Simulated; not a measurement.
Take the following structure.

```
Cd Te
1.0
     6.12446    0.00000    0.00000
     0.00000    6.12446    0.00000
     0.00000    0.00000    6.12446
Cd Te
4 4
Direct
  0.00000 0.00000 0.00000
  0.00000 0.50000 0.50000
  0.50000 0.00000 0.50000
  0.50000 0.50000 0.00000
  0.50000 0.00000 0.00000
  0.50000 0.50000 0.50000
  0.00000 0.00000 0.50000
  0.00000 0.50000 0.00000
```

### What would you see if this were drawn?

Formula: CdTe. Its lattice is face-centred cubic, its space group Fm-3m (No. 225). In terms of structure types, this is rock salt (NaCl type). Atoms per cell: 8 (4 Cd, 4 Te). The coordination shell of Cd holds six Te in an octahedral arrangement at 3.06 Å. Te is coordinated by six Cd in an octahedral arrangement at 3.06 Å. The bonds build a three-dimensional framework.

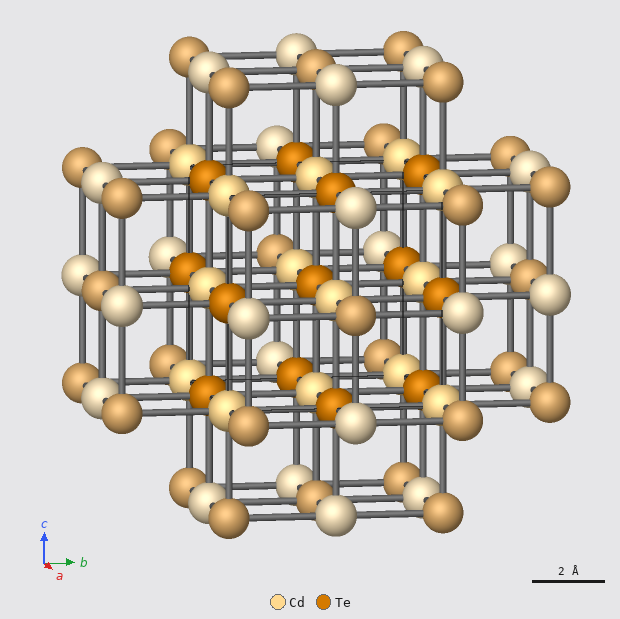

An orthographic ball-and-stick view of the structure, slightly off an axis. The frame is the conventional unit cell; atoms at its boundary are shown with their periodic copies. The first bonded neighbours in the surrounding cells are also shown, in fainter colours.

Source of the structure: a structure based on an entry of the Crystallography Open Database. What is shown is the relaxed result from the program, DFT PBE, scalar-relativistic, plane waves, PAW.

Time and hardware: a run of the PBE cell relaxation behind this (2 atoms in its input) took 8.3 s of wall time on 2 threads of Intel Xeon 6975P-C (Granite Rapids), with a peak memory of 0.45 GiB. The command was `dft run input.yaml --threads 2 --pin off --max-ram 5120MiB --backend cpu --events-out ev --progress --plain --runs-dir out`. The host was shared, so the time is rough. The program was a development build.
